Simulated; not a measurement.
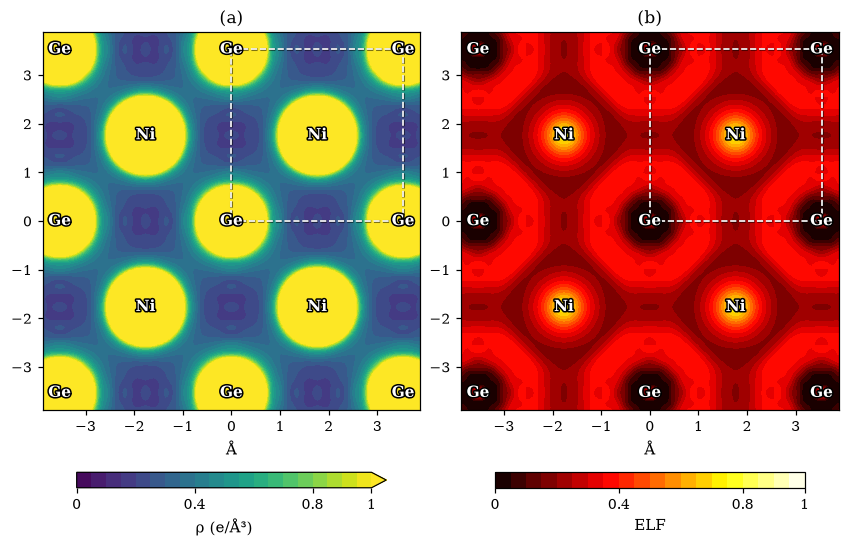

*Ni₃Ge. (a) valence charge density (pseudo); (b) electron localisation function on the (010) plane of the conventional cell.*

Space group Pm-3m; a structure from a database of computed crystals, not necessarily the ambient phase; the program warned that a starting moment wasn't kept.

Computed with Kohn-Sham DFT of a periodic cell, PBEsol, spin-orbit coupling, built-in PAW.

The density is the valence pseudo-density of a PAW calculation; it isn't the true density close to the nuclei.

What do the fields say about this system?

Atoms in the plane: Ge and Ni. Ni–Ge (2.50 Å): ρ is about 0.36 e/Å³ halfway; the ELF is about 0.35 at the midpoint. Between the atoms the lowest density in this plane is 0.17 e/Å³. The features right at Ni lie inside the PAW spheres, where the map follows smoothed inner orbitals and isn't to be read closely.

Does the calculation make it a metal, or give it a gap?

It has no gap at the Fermi level in this calculation.

The PBEsol band structure with spin-orbit coupling behind this (4 atoms in its input) took 45 s of wall time on 2 threads of Intel Xeon 6975P-C (Granite Rapids), with a peak memory of 0.84 GiB. The host was shared with other jobs. The program was a development build.
